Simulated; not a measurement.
System: Al, space group P6_3/mmc (No. 194).

The given structure:
```xyz
4
Lattice="2.8222 0.0000 0.0000 -1.4111 2.4441 0.0000 0.0000 0.0000 9.2621" Properties=species:S:1:pos:R:3 pbc="T T T"
Al    0.0000    0.0000    0.0000
Al    0.0000    1.6294    2.3155
Al    0.0000    0.0000    4.6310
Al    1.4111    0.8147    6.9465
```

How it was computed, with an electronic-structure code: homogeneous strain of a crystal along one Voigt pattern with engineering shear, fractional coordinates fixed, by plane-wave density functional theory with PAW datasets, free energies less that of the undisturbed cell, pressure positive in compression; scalar-relativistic. Level: r2SCAN, no spin polarisation.

- wave cutoff: 500 eV
- k mesh: 18×18×6
- occupations: Gaussian
- smearing width: 0.15 eV
- k shift: (0, 0, 0) (mesh steps)
- start: relaxed
- strain pattern: (0, 0, 0, 0, 0, 1) (xx yy zz yz xz xy with engineering shear)

Predict the energy change, tensile stress summed over the strain pattern and pressure against strain. The strain takes the values −0.020, −0.010, 0.000, 0.015.

The energy change is 0.81 meV/atom at strain −0.020 and 0.46 meV/atom at 0.015; the lowest computed point is at strain 0.000 (0.00 meV/atom). The tensile stress summed over the strain pattern rises from −0.804 GPa at strain −0.020 to 0.608 GPa at 0.015, and changes sign near 0.000. The pressure goes from 0.030 GPa at strain −0.020 to 0.017 GPa at 0.015, not monotonically, with a low of 0.002 GPa at 0.000.

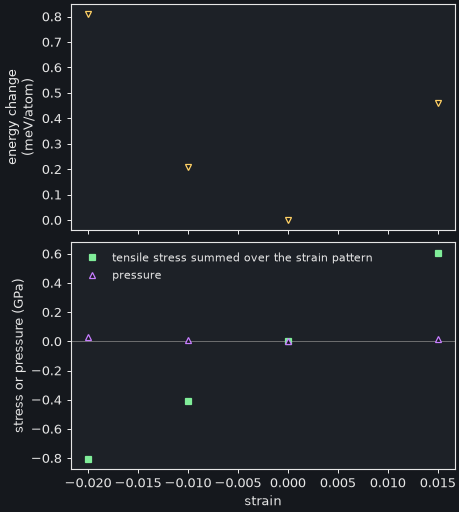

Run times: 4 of the runs behind this (r2SCAN single point; inputs of 4 atoms) needed 11 to 64 s of wall time each, on one thread of Arm Neoverse V2. Launch command: `dft run input.yaml --threads 1 --pin off --max-ram 2560MiB --backend cpu --events-out ev --progress --plain --runs-dir out`. The hosts were shared with other jobs. The program was a development build.
